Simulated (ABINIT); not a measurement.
**Optical-spectrum calculation of Bi (part 2 of 2)**

Continued. System: Bi (P2/m, 2 atoms in the cell). Method: Kohn-Sham DFT of a periodic cell, LDA, PseudoDojo NC SR LDA v0.4.1 standard, no spin polarisation (ABINIT 10.8.3); cutoff 816.34 eV, 12×12×8 k-mesh, fermi-dirac of 0.2 eV. The structure derives from a Materials Project entry.

## Log, continued
```
 cartesian forces (eV/Angstrom) at end:
    1     -0.01230270664708    -0.00000000000000     0.00878714874379
    2      0.01230270664708    -0.00000000000000    -0.00878714874379
 frms,max,avg= 8.7286993E-03 1.2302707E-02   0.000E+00  0.000E+00  0.000E+00 e/A
 length scales=  1.889726125908  1.889726125908  1.889726125908 bohr
              =  1.000000000000  1.000000000000  1.000000000000 angstroms
 Fermi (or HOMO) energy (hartree) =   0.18665   Average Vxc (hartree)=  -0.38108
 Eigenvalues (hartree) for nkpt= 350  k points:
 kpt#   1, nband= 19, wtk=  0.00087, kpt=  0.0000  0.0000  0.0000 (reduced coord)
  -0.65473   -0.65420   -0.65412   -0.64494   -0.64485   -0.64422   -0.64204   -0.64178
  -0.64173   -0.64155   -0.30235   -0.23110    0.00055    0.30360    0.30523    0.30593
   0.36202    0.37657    0.42550
      occupation numbers for kpt#   1
   2.00000    2.00000    2.00000    2.00000    2.00000    2.00000    2.00000    2.00000
   2.00000    2.00000    2.00000    2.00000    2.00000    0.00000    0.00000    0.00000
   0.00000    0.00000    0.00000
 prteigrs : prtvol=0 or 1, do not print more k-points.

--- !EnergyTerms
iteration_state     : {dtset: 1, }
comment             : Components of total free energy in Hartree
kinetic             :  7.80416095299607E+01
hartree             :  3.38894485298175E+01
xc                  : -4.27964494602299E+01
Ewald energy        : -1.04723128671906E+02
psp_core            :  5.64816978975119E+00
local_psp           : -1.03703587301749E+02
non_local_psp       : -3.01917462064715E+01
internal            : -1.63835683790827E+02
'-kT*entropy'       : -5.70923771660750E-03
total_energy        : -1.63841393028544E+02
total_energy_eV     : -4.45835142877928E+03
band_energy         : -1.31174593072318E+01
...

 Cartesian components of stress tensor (hartree/bohr^3)
  sigma(1 1)=  7.05670781E-05  sigma(3 2)=  0.00000000E+00
  sigma(2 2)=  5.75848980E-05  sigma(3 1)= -2.44964049E-06
  sigma(3 3)=  5.93023146E-05  sigma(2 1)=  0.00000000E+00

-Cartesian components of stress tensor (GPa)         [Pressure= -1.8384E+00 GPa]
- sigma(1 1)=  2.07615512E+00  sigma(3 2)=  0.00000000E+00
- sigma(2 2)=  1.69420619E+00  sigma(3 1)= -7.20709115E-02
- sigma(3 3)=  1.74473433E+00  sigma(2 1)=  0.00000000E+00

================================================================================
== DATASET  2 ==================================================================

--- !DatasetInfo
iteration_state: {dtset: 2, }
dimensions: {natom: 2, nkpt: 350, mband: 25, nsppol: 1, nspinor: 1, nspden: 1, mpw: 3590, }
cutoff_energies: {ecut:  30.0, pawecutdg:  -1.0, }
electrons: {nelect:   3.00000000E+01, charge:   0.00000000E+00, occopt:   3.00000000E+00, tsmear:   7.34986444E-03, }
meta: {optdriver: 0, ionmov: 0, optcell: 0, iscf: -3, paral_kgb: 0, }
...

 mkfilename : getden/=0, take file _DEN from output of DATASET   1.

 Exchange-correlation functional for the present dataset will be:
  LDA: Perdew-Wang 92 LSD fit to Ceperley-Alder data - ixc=7
  J.P.Perdew and Y.Wang, PRB 45, 13244 (1992)

 Real(R)+Recip(G) space primitive vectors, cartesian coordinates (Bohr,Bohr^-1):
 R(1)=  6.1196442  0.0000000  0.0000000  G(1)=  0.1634082  0.0000000  0.0020402
 R(2)=  0.0000000  6.0880236  0.0000000  G(2)=  0.0000000  0.1642569  0.0000000
 R(3)= -0.1520377  0.0000000 12.1771850  G(3)=  0.0000000  0.0000000  0.0821208
 Unit cell volume ucvol=  4.5367976E+02 bohr^3
 Angles (23,13,12)=  9.00000000E+01  9.07153267E+01  9.00000000E+01 degrees

 getcut: wavevector=  0.0000  0.0000  0.0000  ngfft=  32  32  64
         ecut(hartree)=     30.000   => boxcut(ratio)=   2.12096
--------------------------------------------------------------------------------

================================================================================

--- !BeginCycle
iteration_state: {dtset: 2, }
solver: {iscf: -3, nstep: 120, nline: 4, wfoptalg: 0, }
tolerances: {tolwfr: 1.00E-12, }
...

     iter   Etot(hartree)      deltaE(h)  residm     vres2
 Non-SCF case, kpt    1 (  0.00000  0.00000  0.00000), residuals and eigenvalues=
  3.82E-13  4.03E-13  6.54E-13  7.09E-13  3.98E-13  1.25E-13  5.93E-13  4.07E-13
  1.89E-13  3.09E-13  1.26E-13  7.52E-13  3.36E-13  2.88E-13  2.53E-13  9.34E-13
  3.30E-13  2.29E-13  6.75E-13  5.01E-13  6.02E-13  6.60E-11  4.39E-12  3.31E-08
  4.70E-10
 -6.5473E-01 -6.5420E-01 -6.5412E-01 -6.4494E-01 -6.4485E-01 -6.4422E-01
 -6.4204E-01 -6.4178E-01 -6.4173E-01 -6.4155E-01 -3.0235E-01 -2.3110E-01
  5.5415E-04  3.0360E-01  3.0523E-01  3.0593E-01  3.6202E-01  3.7657E-01
  4.2550E-01  4.8125E-01  4.8650E-01  5.5226E-01  5.5548E-01  5.7337E-01
  5.8393E-01
 prteigrs : prtvol=0 or 1, do not print more k-points.

--- !ResultsGS
iteration_state: {dtset: 2, }
comment   : Summary of ground state results
lattice_vectors:
- [  6.1196442,   0.0000000,   0.0000000, ]
- [  0.0000000,   6.0880236,   0.0000000, ]
- [ -0.1520377,   0.0000000,  12.1771850, ]
lattice_lengths: [   6.11964,    6.08802,   12.17813, ]
lattice_angles: [ 90.000,  90.715,  90.000, ] # degrees, (23, 13, 12)
lattice_volume:   4.5367976E+02
convergence: {deltae:  0.000E+00, res2:  0.000E+00, residm:  9.998E-13, diffor:  0.000E+00, }
etotal    :  -1.63841393E+02
entropy   :   0.00000000E+00
fermie    :   1.86649869E-01
cartesian_stress_tensor: null
pressure_GPa: null
xred      :
- [  5.4425E-01,   0.0000E+00,   7.4958E-01, Bi]
- [  4.5575E-01,   0.0000E+00,   2.5042E-01, Bi]
cartesian_forces: null
force_length_stats: {min: null, max: null, mean: null, }
...

 Integrated electronic density in atomic spheres:
 ------------------------------------------------
 Atom  Sphere_radius  Integrated_density
    1        2.00000         10.72988086
    2        2.00000         10.72988086
================================================================================

 ----iterations are completed or convergence reached----

 Mean square residual over all n,k,spin=   40.812E-14; max=  99.975E-14
 reduced coordinates (array xred) for    2 atoms
       0.544247250000      0.000000000000      0.749577890000
       0.455752750000      0.000000000000      0.250422110000

 cartesian coordinates (angstrom) at end:
    1      1.70217016768492     0.00000000000000     4.83019656125361
    2      1.45575119901507     0.00000000000000     1.61369222694639
 length scales=  1.889726125908  1.889726125908  1.889726125908 bohr
              =  1.000000000000  1.000000000000  1.000000000000 angstroms
 Eigenvalues (hartree) for nkpt= 350  k points:
 kpt#   1, nband= 25, wtk=  0.00087, kpt=  0.0000  0.0000  0.0000 (reduced coord)
  -0.65473   -0.65420   -0.65412   -0.64494   -0.64485   -0.64422   -0.64204   -0.64178
  -0.64173   -0.64155   -0.30235   -0.23110    0.00055    0.30360    0.30523    0.30593
   0.36202    0.37657    0.42550    0.48125    0.48650    0.55226    0.55548    0.57337
   0.58393
      occupation numbers for kpt#   1
   2.00000    2.00000    2.00000    2.00000    2.00000    2.00000    2.00000    2.00000
   2.00000    2.00000    2.00000    2.00000    2.00000    0.00000    0.00000    0.00000
   0.00000    0.00000    0.00000    0.00000    0.00000    0.00000    0.00000    0.00000
   0.00000
 prteigrs : prtvol=0 or 1, do not print more k-points.

--- !EnergyTerms
iteration_state     : {dtset: 2, }
comment             : Components of total free energy in Hartree
kinetic             :  7.80416087846096E+01
hartree             :  3.38894485298175E+01
xc                  : -4.27964494602299E+01
Ewald energy        : -1.04723128671906E+02
psp_core            :  5.64816978975119E+00
local_psp           : -1.03703587301749E+02
non_local_psp       : -3.01917457678021E+01
internal            : -1.63835684097509E+02
'-kT*entropy'       : -5.70923773151434E-03
total_energy        : -1.63841393335240E+02
...

--- !EnergyTermsDC
iteration_state     : {dtset: 2, }
comment             : '"Double-counting" decomposition of free energy'
band_energy         : -1.31174592992589E+01
Ewald energy        : -1.04723128671906E+02
psp_core            :  5.64816978975119E+00
xc_dc               : -5.16432656094161E+01
internal            : -1.63835683790830E+02
'-kT*entropy'       : -5.70923773151434E-03
total_energy_dc     : -1.63841393028562E+02
...

================================================================================
== DATASET  3 ==================================================================

--- !DatasetInfo
iteration_state: {dtset: 3, }
dimensions: {natom: 2, nkpt: 350, mband: 21, nsppol: 1, nspinor: 1, nspden: 1, mpw: 3590, }
cutoff_energies: {ecut:  30.0, pawecutdg:  -1.0, }
electrons: {nelect:   3.00000000E+01, charge:   0.00000000E+00, occopt:   3.00000000E+00, tsmear:   7.34986444E-03, }
meta: {optdriver: 8, wfk_task: 7, }
...

 mkfilename : getwfk/=0, take file _WFK from output of DATASET   2.

 Exchange-correlation functional for the present dataset will be:
  LDA: Perdew-Wang 92 LSD fit to Ceperley-Alder data - ixc=7
  J.P.Perdew and Y.Wang, PRB 45, 13244 (1992)

--------------------------------------------------------------------------------

 Computation of velocity matrix elements (DDK)

 Parameters extracted from the Abinit header:
    ecut:     30.0
    nkpt:    1152
    mband:   25
    nsppol:  1
    nspinor: 1
    useylm:  0
    inclvkb: 2
    bmin: 1, bmax: 25
    Computing diagonal and off-diagonal matrix elements
    Between band index bmin: 1, bmax: 25

== END DATASET(S) ==============================================================
================================================================================

 -outvars: echo values of variables after computation  --------
            acell      1.8897261259E+00  1.8897261259E+00  1.8897261259E+00 Bohr
           etotal1    -1.6384139303E+02
           etotal2    -1.6384139303E+02
           etotal3     0.0000000000E+00
            fcart1    -2.3924955262E-04 -0.0000000000E+00  1.7088283628E-04
                       2.3924955262E-04 -0.0000000000E+00 -1.7088283628E-04
            fcart3     0.0000000000E+00  0.0000000000E+00  0.0000000000E+00
                       0.0000000000E+00  0.0000000000E+00  0.0000000000E+00
            rprim      3.2383762460E+00  0.0000000000E+00  0.0000000000E+00
                       0.0000000000E+00  3.2216433200E+00  0.0000000000E+00
                      -8.0454879300E-02  0.0000000000E+00  6.4438887882E+00
           strten1     7.0567078069E-05  5.7584897968E-05  5.9302314627E-05
                       0.0000000000E+00 -2.4496404908E-06  0.0000000000E+00
           strten3     0.0000000000E+00  0.0000000000E+00  0.0000000000E+00
                       0.0000000000E+00  0.0000000000E+00  0.0000000000E+00
           xangst      1.7021701677E+00  0.0000000000E+00  4.8301965613E+00
                       1.4557511990E+00  0.0000000000E+00  1.6136922269E+00
             xred      5.4424725000E-01  0.0000000000E+00  7.4957789000E-01
                       4.5575275000E-01  0.0000000000E+00  2.5042211000E-01
 Calculation completed.
```

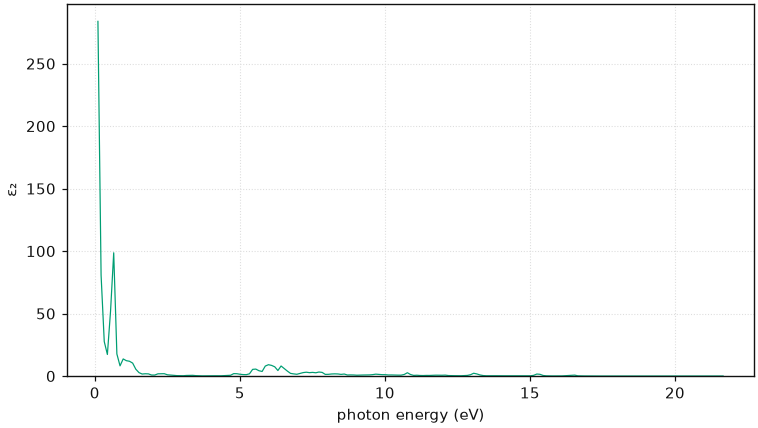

**Figure 1.** Imaginary part of the dielectric function (first component that the program prints). The highest peak, 283.8, lies at 0.11 eV.

This output came from the following input.

## Input file
```
ndtset 3

pp_dirpath "./"
pseudos "Bi.upf"

acell 3*1.0 Angstrom
rprim
     3.2383762460     0.0000000000     0.0000000000
     0.0000000000     3.2216433200     0.0000000000
    -0.0804548793     0.0000000000     6.4438887882
ntypat 1
znucl 83
natom 2
typat 1 1
chkprim 0
chksymtnons 0
tolsym 1.0e-6
xred
   0.5442472500            0.0   0.7495778900
   0.4557527500            0.0   0.2504221100

ecut 30.0

ngkpt 12 12 8
nshiftk 1
shiftk 0.0 0.0 0.0
istwfk *1

ixc 7

occopt 3
tsmear 0.2 eV

nstep 80

iomode 3
prteig 0
prtebands 0

nband1 19
tolvrs1 1.0e-12
prtden1 1
prtwf1 0
kptopt1 1

iscf2 -3
getden2 1
nband2 25
nbdbuf2 4
tolwfr2 1.0e-12
nstep2 120
prtden2 0
kptopt2 1

optdriver3 8
wfk_task3 "wfk_optics_fullbz"
getwfk3 2
nband3 21
kptopt3 1
prtevk3 1
inclvkb3 2
```

## File optic.abi
```
&FILES
 ddkfile_1 = 'runo_DS3_1_EVK.nc',
 ddkfile_2 = 'runo_DS3_2_EVK.nc',
 ddkfile_3 = 'runo_DS3_3_EVK.nc',
 wfkfile = 'runo_DS3_WFK.nc'
/
&PARAMETERS
 broadening = 0.001837,
 domega = 0.002,
 maxomega = 0.8,
 scissor = 0.000000,
 tolerance = 0.002
/
&COMPUTATIONS
 num_lin_comp = 3,
 lin_comp = 11,22,33,
 num_nonlin_comp = 0
/
```

Command:
```bash
mpirun --bind-to none -np 4 abinit run.abi > log 2>&1
optic optic.abi > optic.log 2>&1
```

## Key numbers

```json
{"quantity": "outcome", "value": "converged"}
{"quantity": "space group (tolerance 0.01 Å)", "value": "P2/m (10)"}
{"quantity": "electrons treated", "value": "30"}
{"quantity": "free energy", "value": "−4458.3514 eV"}
{"quantity": "Fermi energy", "value": "5.079 eV"}
{"quantity": "gap on the k-point mesh", "value": "none (metallic)"}
{"quantity": "pressure", "value": "−1.84 GPa"}
{"quantity": "largest force (length of the vector)", "value": "0.015 eV/Å"}
{"quantity": "hardware", "value": "4 threads of Intel Xeon (Granite Rapids), 32 GiB of memory available, shared host"}
{"quantity": "wall time", "value": "3.2 min (CPU time 13 min)"}
{"quantity": "peak memory", "value": "2.4 GiB"}
```

## Notes

Further notes kept with the run: Slow version without MPI-IO support. Processors send data to master. Points of doubt noted for this run: no intraband term. Spin–orbit coupling is left out, which matters for Bi.
